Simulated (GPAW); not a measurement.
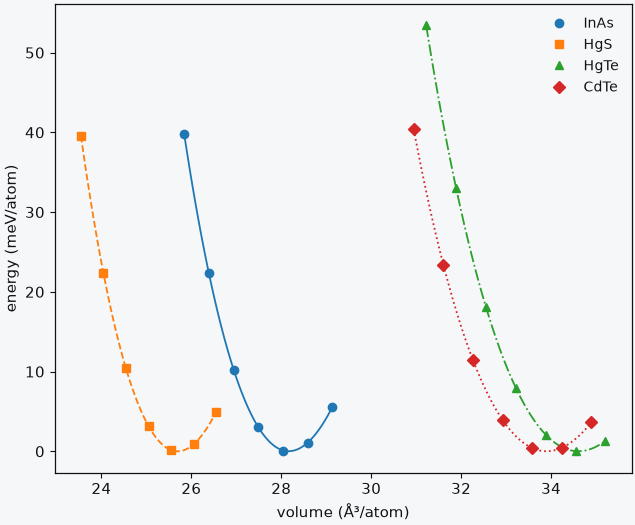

Plotted: energy against volume, with one curve for each compound, for CdTe, HgS, HgTe and InAs (all in space group F-43m (No. 216)).

Method: PAW DFT in plane waves, on a grid or in atomic orbitals, no spin polarisation; energies at scaled volumes of the given cell, shape and fractions fixed, counted from the fit's minimum, third-order Birch-Murnaghan fit (GPAW 26.7.0). Level: WC.

k mesh 6×6×6; occupations Fermi–Dirac; smearing width 0.05 eV; potentials PAW data sets made by gpaw setup for the functional; wave cutoff 600 eV.

Tabulate the plotted points.

InAs:
```json
{"volume (Å³/atom)": "25.84", "energy (meV/atom)": "39.85"}
{"volume (Å³/atom)": "26.39", "energy (meV/atom)": "22.37"}
{"volume (Å³/atom)": "26.94", "energy (meV/atom)": "10.26"}
{"volume (Å³/atom)": "27.49", "energy (meV/atom)": "3.01"}
{"volume (Å³/atom)": "28.04", "energy (meV/atom)": "0.10"}
{"volume (Å³/atom)": "28.59", "energy (meV/atom)": "1.10"}
{"volume (Å³/atom)": "29.14", "energy (meV/atom)": "5.56"}
```

HgS:
```json
{"volume (Å³/atom)": "23.54", "energy (meV/atom)": "39.56"}
{"volume (Å³/atom)": "24.05", "energy (meV/atom)": "22.33"}
{"volume (Å³/atom)": "24.55", "energy (meV/atom)": "10.39"}
{"volume (Å³/atom)": "25.05", "energy (meV/atom)": "3.16"}
{"volume (Å³/atom)": "25.55", "energy (meV/atom)": "0.15"}
{"volume (Å³/atom)": "26.05", "energy (meV/atom)": "0.90"}
{"volume (Å³/atom)": "26.55", "energy (meV/atom)": "4.94"}
```

HgTe:
```json
{"volume (Å³/atom)": "31.22", "energy (meV/atom)": "53.41"}
{"volume (Å³/atom)": "31.89", "energy (meV/atom)": "33.05"}
{"volume (Å³/atom)": "32.55", "energy (meV/atom)": "18.11"}
{"volume (Å³/atom)": "33.22", "energy (meV/atom)": "7.96"}
{"volume (Å³/atom)": "33.88", "energy (meV/atom)": "2.09"}
{"volume (Å³/atom)": "34.54", "energy (meV/atom)": "0.01"}
{"volume (Å³/atom)": "35.21", "energy (meV/atom)": "1.32"}
```

CdTe:
```json
{"volume (Å³/atom)": "30.95", "energy (meV/atom)": "40.36"}
{"volume (Å³/atom)": "31.61", "energy (meV/atom)": "23.40"}
{"volume (Å³/atom)": "32.26", "energy (meV/atom)": "11.44"}
{"volume (Å³/atom)": "32.92", "energy (meV/atom)": "3.93"}
{"volume (Å³/atom)": "33.58", "energy (meV/atom)": "0.40"}
{"volume (Å³/atom)": "34.24", "energy (meV/atom)": "0.44"}
{"volume (Å³/atom)": "34.90", "energy (meV/atom)": "3.64"}
```

Caveats: spin-orbit coupling left out, heavy elements (HgS, HgTe).

Run times: 4 timed runs behind this (WC equation of state; inputs of 2 atoms) took 36 s to 2.4 min of wall time each, on one thread of various Intel Xeon processors. The hosts were shared, so the times are rough.
